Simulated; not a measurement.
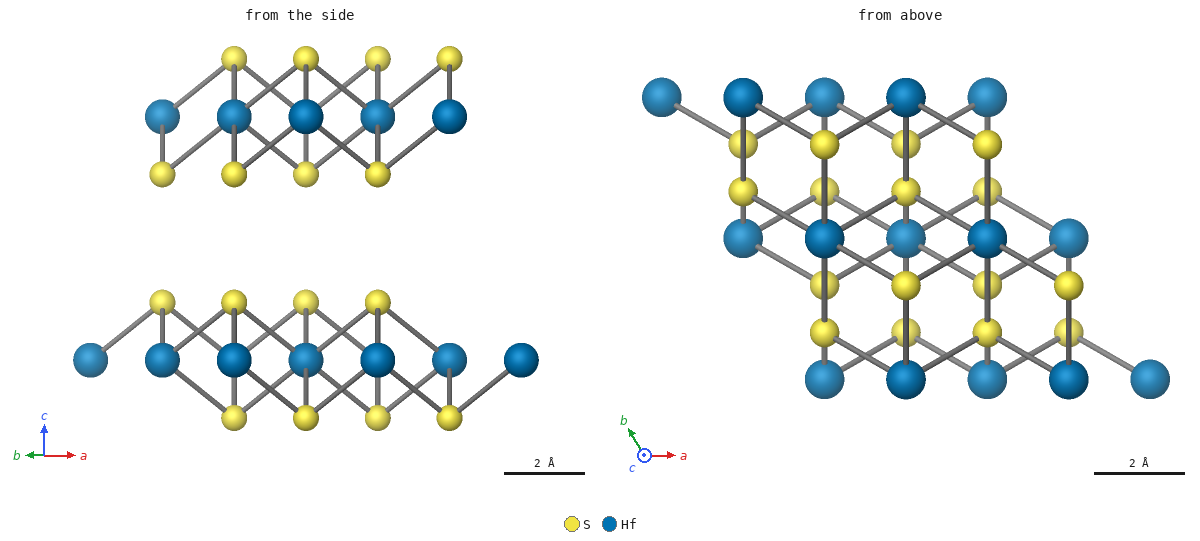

A ball-and-stick picture of a periodic slab, seen from the side and from above. The surface normal points up in side views; the vacuum is left out. 2×2 cells are drawn in the plane, with atoms at the edges repeated.

The cell holds 2 Hf, 4 S.

Which elements lie outermost on each side?

The top face ends in S, the bottom face in S. The two faces are alike.

Read the thickness off the scale bar.

About 9 Å from the lowest to the highest atom.

What is the order of the atomic planes, starting from the top?

Six planes: S / Hf / S / S / Hf / S.

The initial geometry was a structure based on an entry of the Materials Project, from which a slab or single sheet was cut. The atoms were relaxed in a fixed cell with the program, DFT PBE+D3(BJ), scalar-relativistic, plane waves, PAW.

Time and hardware: the PBE+D3(BJ) relaxation behind this (6 atoms in its input) took 5.2 min on 2 threads of Arm Neoverse V2, with a peak memory of 1.1 GiB. The host was shared, and the program was a development build.
